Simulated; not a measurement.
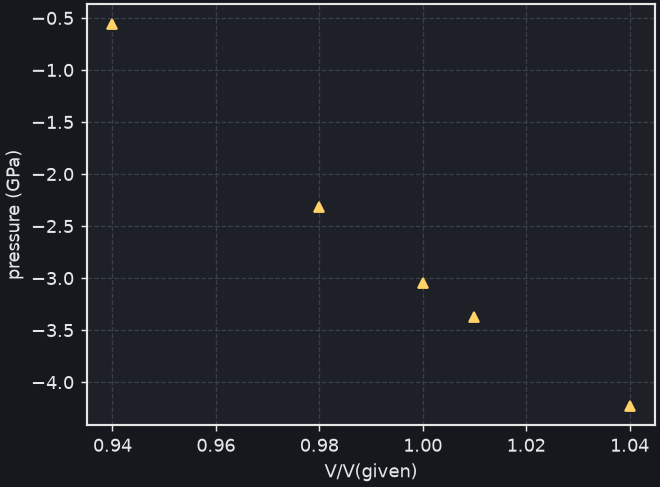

The picture above shows the pressure against V/V(given).

Method: periodic Kohn-Sham DFT of a crystal at fixed atoms, scaled to the stated factor times the given cell; pressure positive in compression, energy less spherical unpolarised free atoms. Level: LDA.

### For which of these solids was it computed?
A. CuI, Cmcm (No. 63), 29.8 Å³/atom
B. GaP, F-43m (No. 216), 20.2 Å³/atom
C. TaS₂, P-3m1 (No. 164), 19.0 Å³/atom

A, CuI: pressure from −4.231 GPa to −0.554 GPa. The others give: GaP, pressure from −5.495 GPa to 2.754 GPa; TaS₂, pressure from −6.1 GPa to 11.6 GPa.

For CuI, limits of the calculation: PAW files made with PBE; field gradient without spin-orbit coupling on heavy atoms; no spin-orbit coupling on heavy atoms; the volumes run don't bracket the minimum of the energy, so any equilibrium value is extrapolated; the atomic fractions, and in a volume scan the shape, are frozen while scaling, which makes layered, chain and framework solids too stiff.

For TaS₂, limits of the calculation: PAW files made with PBE; field gradient without spin-orbit coupling on heavy atoms; no gap: field gradients move with the k mesh; no spin-orbit coupling on heavy atoms; the atomic fractions, and in a volume scan the shape, are frozen while scaling, which makes layered, chain and framework solids too stiff.

Cost: 20 timed runs behind this (inputs of 2 to 4 atoms) needed 3.3 to 59 s of wall time each (median 5.7 s), on one thread of Arm Neoverse V2. Launch command of the longest: `dft run input.yaml --threads 1 --pin off --max-ram 6144MiB --backend cpu --events-out ev --progress --plain --runs-dir out`. The hosts were shared, so the times are rough. The program was a development build.
